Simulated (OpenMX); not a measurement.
# Energy of MnSb along an even scaling of the cell

System: MnSb (P6₃/mmc, 4 atoms in the cell).
Method: Kohn-Sham DFT of a periodic cell, PBE, OpenMX 2013 PBE set, spin-polarised (OpenMX 3.8.5).

The 7 runs differ only in the geometry, by an even scaling of the cell at fixed fractional positions. The structure derives from an entry of the Crystallography Open Database.

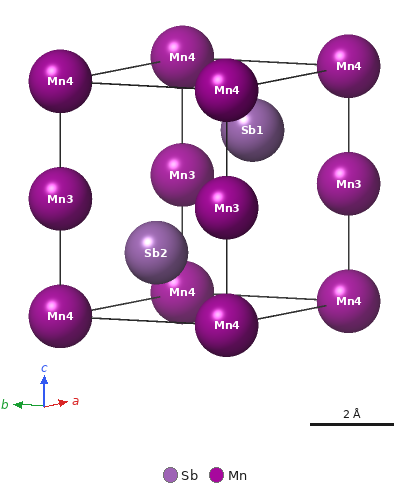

Figure 1. The structure of run 4 (spheres-only view of the cell of the calculation, seen at an oblique angle; atoms are numbered from 1 in the order of the input). An atom can appear more than once, as a periodic image.

## Input of run 4
```
System.CurrrentDirectory             ./
System.Name                          MnSb
DATA.PATH                            ./DFT_DATA13
level.of.stdout                      1
level.of.fileout                     0
Species.Number                       2
<Definition.of.Atomic.Species
  Sb  Sb7.0-s3p2d1           Sb_PBE13
  Mn  Mn6.0-s2p2d1           Mn_PBE13
Definition.of.Atomic.Species>

Atoms.Number                         4
Atoms.SpeciesAndCoordinates.Unit     FRAC
<Atoms.SpeciesAndCoordinates
    1  Sb    0.6666666667    0.3333333333    0.7500000000   7.500  7.500
    2  Sb    0.3333333333    0.6666666667    0.2500000000   7.500  7.500
    3  Mn    0.0000000000    0.0000000000    0.5000000000   9.500  5.500
    4  Mn    0.0000000000    0.0000000000    0.0000000000   9.500  5.500
Atoms.SpeciesAndCoordinates>

Atoms.UnitVectors.Unit               Ang
<Atoms.UnitVectors
     4.1500000000    0.0000000000    0.0000000000
    -2.0750000000    3.5940054257    0.0000000000
     0.0000000000    0.0000000000    5.7800000000
Atoms.UnitVectors>

scf.XcType                           GGA-PBE
scf.SpinPolarization                 on
scf.ElectronicTemperature            580.226
scf.energycutoff                     500.0
scf.maxIter                          160
scf.EigenvalueSolver                 band
scf.Kgrid                            7 7 5
scf.Mixing.Type                      rmm-diisk
scf.Init.Mixing.Weight               0.01
scf.Min.Mixing.Weight                0.001
scf.Max.Mixing.Weight                0.2
scf.Mixing.History                   40
scf.Mixing.StartPulay                15
scf.criterion                        1.0e-8
scf.stress.tensor                    on
MD.Type                              nomd
Band.dispersion                      on
Band.Nkpath                          9
<Band.kpath
    8   0.000000  0.000000  0.000000    0.500000  0.000000  0.000000  G M
    5   0.500000  0.000000  0.000000    0.333333  0.333333  0.000000  M K
    9   0.333333  0.333333  0.000000    0.000000  0.000000  0.000000  K G
    5   0.000000  0.000000  0.000000    0.000000  0.000000  0.500000  G A
    8   0.000000  0.000000  0.500000    0.500000  0.000000  0.500000  A L
    5   0.500000  0.000000  0.500000    0.333333  0.333333  0.500000  L H
    9   0.333333  0.333333  0.500000    0.000000  0.000000  0.500000  H A
    5   0.500000  0.000000  0.500000    0.500000  0.000000  0.000000  L M
    5   0.333333  0.333333  0.000000    0.333333  0.333333  0.500000  K H
Band.kpath>
```

Command:
```bash
openmx MnSb.dat -nt 1 > MnSb.std
```

Run 3 has the same physical settings and fractional positions; its lattice vectors (Å) are:
```
   4.122147    0.000000    0.000000
  -2.061073    3.569884    0.000000
   0.000000    0.000000    5.741207
```

## Results, with one run withheld

| run | volume per atom (Å³) | free energy per atom, from the lowest run given (meV) |
| --- | --- | --- |
| 1 | 20.259 | 69.27 |
| 2 | 20.690 | 46.00 |
| 3 | 21.121 | ? |
| 4 | 21.552 | 14.83 |
| 5 | 21.983 | 5.93 |
| 6 | 22.414 | 1.24 |
| 7 | 22.845 | 0.00 |

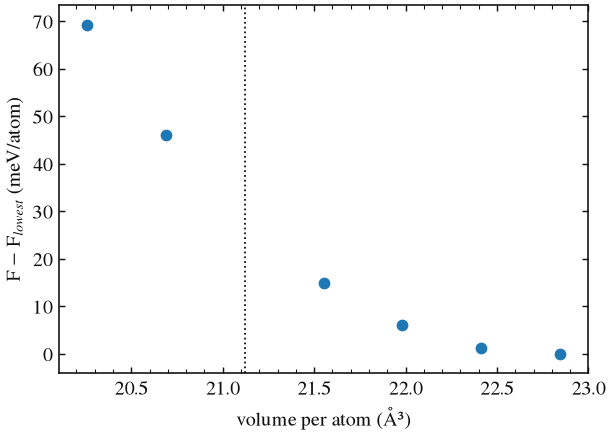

Figure 2. Free energy per atom of the runs given; the dotted line marks run 3.

Estimate the energy of run 3 from the others.

A cubic polynomial in V^(−2/3) (the Birch–Murnaghan form), fitted to the 6 runs given, misses them by at most 0.06 meV per atom. With x = V^(−2/3) − 0.12897 Å⁻², it reads F = 13.841 + 6142.4 x + 6.7753e+05 x² − 5.6852e+05 x³ (meV per atom). At run 3 it gives 28.00 meV per atom, and the run itself gives 28.11. The fit has its minimum at 22.774 Å³ per atom, where V d²F/dV² gives 66.4 GPa. Cell shape and fractional positions are held, so this is the stiffness under even scaling; the relaxed bulk modulus wasn't computed.

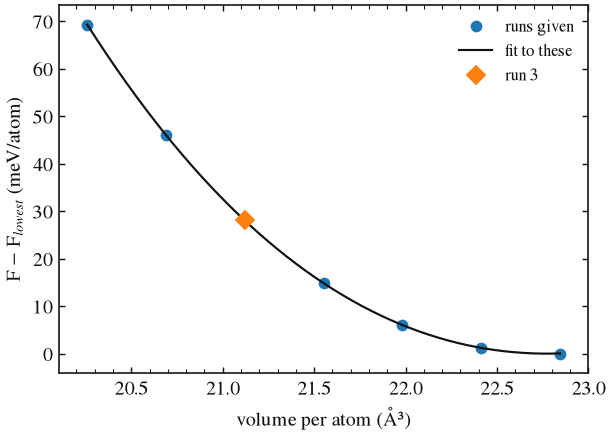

Figure 3. The fit and the withheld run.

## Some lines of the output (run 3)
```
[...]
  Cell_Volume =    570.134401157817 (Bohr^3)
        Total energy (Hartree) at MD = 1
   kloop=0
   kloop=1
   kloop=122
```

Notes: Points of doubt noted for this run: few d functions beyond semicore. With a small basis of atomic orbitals these values can differ much from converged plane-wave results.

Wall-clock times with 4 atoms in the input: PBE single point (6 runs), 2.4 to 2.6 min each; PBE band structure, 2.6 min. They ran on one thread of Arm Neoverse V2. The times give a sense of scale, and aren't a controlled comparison. The hosts were shared with other jobs.
